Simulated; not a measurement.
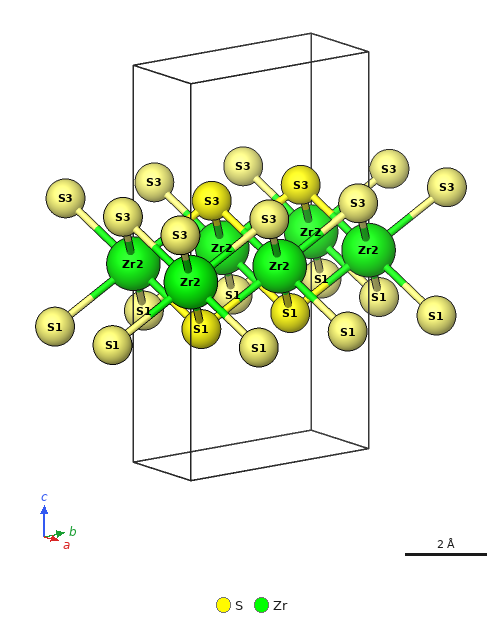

*The input geometry (ball-and-stick view of the 1 × 2 repeat of the cell, with the vacuum cut short, seen slightly off an axis; neighbours outside the cell are drawn fainter; atoms are numbered from 1 in the order of the input). An atom can appear more than once, as a periodic image.*

Near neighbours in the periodic cell (some may lie outside the picture): S has 3 Zr at 2.56 Å; Zr has 6 S at 2.56 Å.

## Single-point calculation of ZrS₂

The run: single-point calculation of ZrS₂ (slab, 3 atoms in the cell). Method and program: DFT PBE+D3(BJ), scalar-relativistic, plane waves, PAW, PAW set soft_1, no spin polarisation.

The structure derives from an entry of the Crystallography Open Database. Figures and captions count atoms from 1; the log counts them from 0 in places.

## The input
```yaml
crystal:
  lattice:
    - [3.649, 0.0, 0.0]
    - [-1.8245, 3.1601266984, 0.0]
    - [0.0, 0.0, 31.8416303012]
  atoms:
    - { symbol: S, position: [0.6666666667, 0.3333333333, 0.4541951845] }
    - { symbol: Zr, position: [0.0, 0.0, 0.5] }
    - { symbol: S, position: [0.3333333333, 0.6666666667, 0.5458048155] }
  periodic: [true, true, false]
basis:
  ecutwfc: 420
kpoints:
  mp_grid: { grid: [9, 9, 1] }
hamiltonian:
  xc: pbe
  pseudopotentials: { kind: paw, paw: { folder: soft_1 } }
  dispersion: d3bj
scf:
  occupations: { method: gaussian, width: 0.02 }
output:
  forces: true
  stress: true
  eigenvalues: true
  write_density: true
  write_potential: true
  elf: true
  volumetric_format: npy
```

Launch command:
```bash
dft run input.yaml --threads 1 --pin off --max-ram 3072MiB --backend cpu --events-out ev --progress --plain --runs-dir out
```

## What the program printed
```
Engine: dft, aarch64-unknown-linux-gnu
Pseudopotentials: kind: paw
Pseudopotential: S, paw, valence charge 6, recommended cutoff 420 eV (normal), [file]
Pseudopotential: Zr, paw, valence charge 12, recommended cutoff 420 eV (normal), [file]
Functional definition: PBE
  parameter kappa = 0.804
  parameter beta = 0.06672455060314922
  exchange = pbe_x(kappa = kappa, mu = beta*pi^2/3)
  correlation = pbe_c(beta = beta)
Crystal: 3 atoms, lattice volume = 367.175 Å³
Basis set: ecut = 420 eV, 7091 PW (Γ), exchange–correlation on 50×50×432 points (8 copies of the dense FFT grid, shifted against one another)
Bands: 16, of which v1, the nominal top of the filled ones, is band 12 counted from 1 (11 counted from 0)
Symmetry: 12 space group operations
Space group: P-3m1 (ITA 164), of the structure as read, at distance tolerance 7.2e-5 Å
k-points: 12 of 81
Non-local potential: S, projectors of the file, l = 0: 2, l = 1: 2, l = 2: 1
Non-local potential: Zr, projectors of the file, l = 0: 3, l = 1: 2, l = 2: 2, l = 3: 1
PAW form: soft (Blöchl's): semilocal exchange-correlation on the pseudo side does not see the compensation charge
PAW one-centre angular grid: S, 110 points (default); XC on 64 Gauss nodes
PAW one-centre angular grid: Zr, 590 points (default); XC on 64 Gauss nodes
Initial density: superposition of atomic densities (neutral atoms: chi_scale 0, normalization atom)
Initial wavefunctions: pseudopotential atomic-orbital guess
Functional: x = pbe(κ = 0.804, μ = 0.2195149727645171), c = pbe(β = 0.06672455060314922)
SCF iter   1: F=—  HF=-5994.231275 eV  |F-HF|=—  |Δ(HF+E_count)|=         —  Δρ=2.19e-2  dr2=2.82e0  ethr=3.10e-3  ⟨swp⟩=17.1  Hψ=2062  notcnv=0
preconditioner: auto → none  [insulator: Δε(μ)=2.014 eV  Ē_g=8.550 eV  σ=0.020 eV  W_gap=1.00  n_scr=16 (ndim 8)  ℏωp=7.8 eV  f_vac=0.775  D(μ)=0.00/eV (n_scr^D=0)  ε∞_Penn≈1.8]
SCF iter   2: F=—  HF=-5993.552144 eV  |F-HF|=—  |Δ(HF+E_count)|=   6.79e-1  Δρ=1.16e-2  dr2=8.86e-1  ethr=3.10e-3  ⟨swp⟩=4.8  Hψ=682  notcnv=0
SCF iter   3: F=—  HF=-5993.446223 eV  |F-HF|=—  |Δ(HF+E_count)|=   1.06e-1  Δρ=6.26e-3  dr2=3.23e-1  ethr=3.10e-3  ⟨swp⟩=4.4  Hψ=501  notcnv=0
SCF iter   4: F=—  HF=-5993.395884 eV  |F-HF|=—  |Δ(HF+E_count)|=   5.03e-2  Δρ=3.18e-3  dr2=4.24e-2  ethr=1.34e-3  ⟨swp⟩=2.1  Hψ=336  notcnv=0
SCF iter   5: F=—  HF=-5993.399114 eV  |F-HF|=—  |Δ(HF+E_count)|=   3.23e-3  Δρ=8.31e-4  dr2=4.81e-3  ethr=1.77e-4  ⟨swp⟩=3.8  Hψ=442  notcnv=0
SCF iter   6: F=—  HF=-5993.398634 eV  |F-HF|=—  |Δ(HF+E_count)|=   4.80e-4  Δρ=3.03e-4  dr2=8.02e-4  ethr=2.00e-5  ⟨swp⟩=2.7  Hψ=353  notcnv=0
SCF iter   7: F=—  HF=-5993.398549 eV  |F-HF|=—  |Δ(HF+E_count)|=   8.53e-5  Δρ=7.71e-5  dr2=4.86e-5  ethr=3.34e-6  ⟨swp⟩=2.7  Hψ=326  notcnv=0
SCF iter   8: F=—  HF=-5993.398685 eV  |F-HF|=—  |Δ(HF+E_count)|=   1.36e-4  Δρ=1.96e-5  dr2=2.39e-6  ethr=2.02e-7  ⟨swp⟩=3.5  Hψ=430  notcnv=0
SCF iter   9: F=—  HF=-5993.398685 eV  |F-HF|=—  |Δ(HF+E_count)|=   4.48e-8  Δρ=1.35e-5  dr2=2.27e-6  ethr=9.95e-9  ⟨swp⟩=2.4  Hψ=304  notcnv=0
SCF iter  10: F=-5993.398684 eV  HF=-5993.398684 eV  |F-HF|=3.86e-8  |Δ(HF+E_count)|=   4.33e-7  Δρ=2.53e-6  dr2=4.82e-8  ethr=4.17e-10  ⟨swp⟩=17.8  Hψ=2366  notcnv=0
SCF 1 converged in 10 iterations: F = -5993.398684 eV  dr2 = 4.82e-8
  greatest PAW one-centre occupation: 0.997 electrons in one spin orbital (limit 2), on the Zr atom at site 1 (counted from 0), in its partial waves of l = 0
```

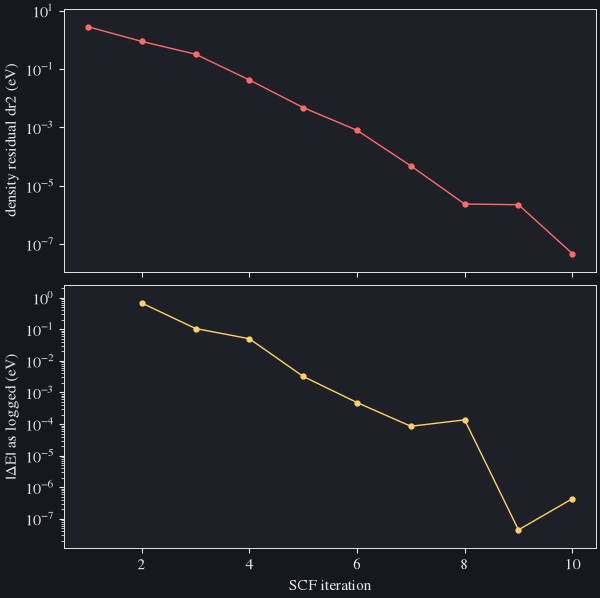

*Convergence of the self-consistent field: density residual dr2 and size of the energy change against the SCF iteration.*

The residual falls at every step.

```
SCF converged after 10 iterations
Free energy (F): -5993.398684 eV
Harris-Foulkes:  -5993.398684 eV  (|F-HF|=3.86e-8)
Internal energy: -5993.398684 eV  (E = F + TS)
E sigma→0 (E₀):  -5993.398684 eV
Fermi energy:    -5.839526 eV
--- Per-component energies (eV) ---
  E_band       = -485.150828
  E_kinetic    = 526.798782
  E_local      = -30873.863207  (includes V_loc(G=0)·N_el)
  E_nonlocal   = 141.547509
  E_hartree    = 15091.085376
  E_xc         = -333.185633
  E_vxc        = -348.914266  (∫ρ·V_xc dr)
  E_paw        = -4180.360721  (= ΣΔE_a)
  E_vpaw       = -112.902829  (= ΣTr[D̂ρ^β])
  E_aug_tail   = -0.000024  (compensation charges beyond the density's cutoff)
  E_ewald      = 13635.315637
  E_disp       = -0.736404  (pairwise vdW)
  E_smearing   = -0.000000  (= −TS)
  E_closure    = -0.000000  (closes the sum)
  Σ components = -5993.398684   (vs F -5993.398684, Δ=0.00e0)
--- Forces (eV/Å), atoms counted from 1 ---
  atom   1  S     -0.00000000     0.00000000    -0.00013577
  atom   2  Zr     0.00000000     0.00000000     0.00000000
  atom   3  S      0.00000000    -0.00000000     0.00013577
  max |Σ_I F_I| component: 8.31e-29 eV/Å
--- 2D stress c σ (N/m, compression-positive) ---
       -0.003449       0.000000       0.000000
       -0.000000      -0.003449       0.000000
        0.000000       0.000000       0.000000
  P = ½ c Tr σ = -0.0034 N/m
--- Band table (eV; the first three rows and the last of 12) ---
  k-point 0: bands = ["-55.2616", "-33.3256", "-33.1685", "-33.1685", "-18.8478", "-17.6920", "-10.1758", "-9.0200", "-9.0200", "-7.2862", "-6.4037", "-6.4037", "-4.7222", "-4.7222", "-3.8299", "-1.1788"]
  k-point 1: bands = ["-55.2592", "-33.3185", "-33.2014", "-33.1755", "-18.7212", "-17.7100", "-10.0177", "-9.2708", "-8.9463", "-7.1751", "-7.0104", "-6.7307", "-4.6529", "-4.3169", "-3.6526", "-1.6964"]
  k-point 2: bands = ["-55.2532", "-33.3016", "-33.2825", "-33.1933", "-18.3936", "-17.7476", "-9.7276", "-9.4847", "-8.8015", "-8.4295", "-7.1810", "-6.8425", "-4.8506", "-3.6755", "-3.2686", "-1.9106"]
  k-point 11: bands = ["-55.2387", "-33.3572", "-33.3572", "-33.2564", "-17.6666", "-17.6666", "-9.6576", "-9.6576", "-9.5149", "-8.2456", "-8.2456", "-7.9880", "-3.9647", "-3.2346", "-3.2346", "-1.0549"]
```

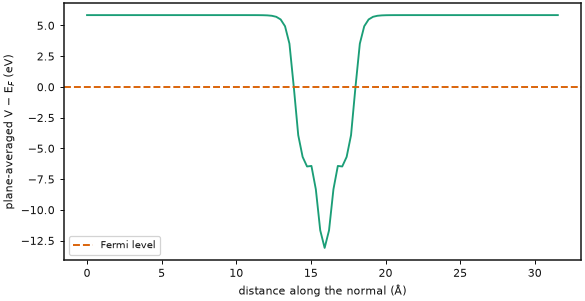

*Plane average of the electrostatic potential energy of an electron across the cell, from the Fermi level.*

The vacuum level lies 5.84 eV above the Fermi level.

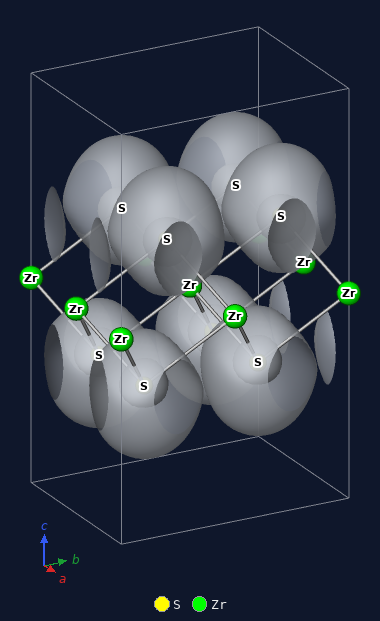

*Isosurface of the electron localisation function at 0.65 (grey), seen slightly off an axis. Only the valence region is drawn (cores and ρ < 0.01 e/Å³ removed). Sticks mark near contacts.*

Values along some short contacts: Zr–S (2.56 Å): the ELF is about 0.40 at the midpoint. The plotted fields are those of the smooth pseudo-waves, so they aren't physical inside the PAW spheres.

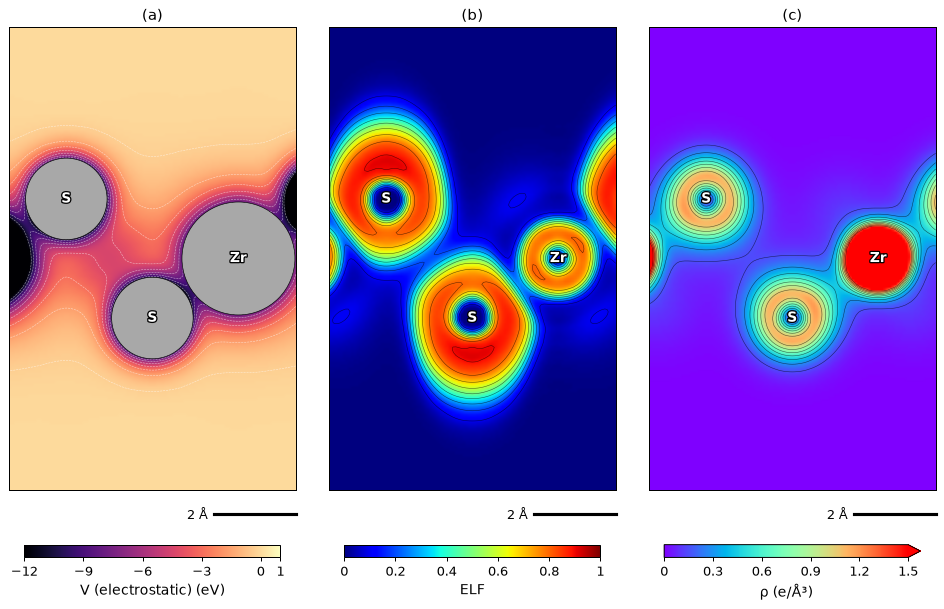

*(a) electrostatic potential energy of an electron; (b) electron localisation function; (c) valence pseudo-density on the (110) plane of the calculation cell, a cut from vacuum to vacuum. Grey discs, where drawn, cover atomic cores.*

Zr–S (2.56 Å): the density is about 0.44 e/Å³ at the midpoint; the ELF is about 0.40 at the midpoint. The density dies away to nearly zero in the vacuum. The strong features right at Zr lie inside the PAW spheres (semicore, d or f shells) and say nothing about bonding.

## Summary

| quantity | value |
| --- | --- |
| outcome | converged |
| electrons treated | 24 |
| free energy | −5993.3987 eV |
| vacuum level above the Fermi level, top face | 5.84 eV |
| vacuum level above the Fermi level, bottom face | 5.84 eV |
| Fermi energy | −5.840 eV |
| gap on the k-point mesh | 1.13 eV |
| vacuum level above the Fermi level (upper face) | 5.84 eV |
| largest force (length of the vector) | under 0.001 eV/Å |
| hardware | 1 thread of Arm Neoverse V1, 24 GiB of memory available, shared host |
| wall time | 7.8 s |
| peak memory | 0.48 GiB |
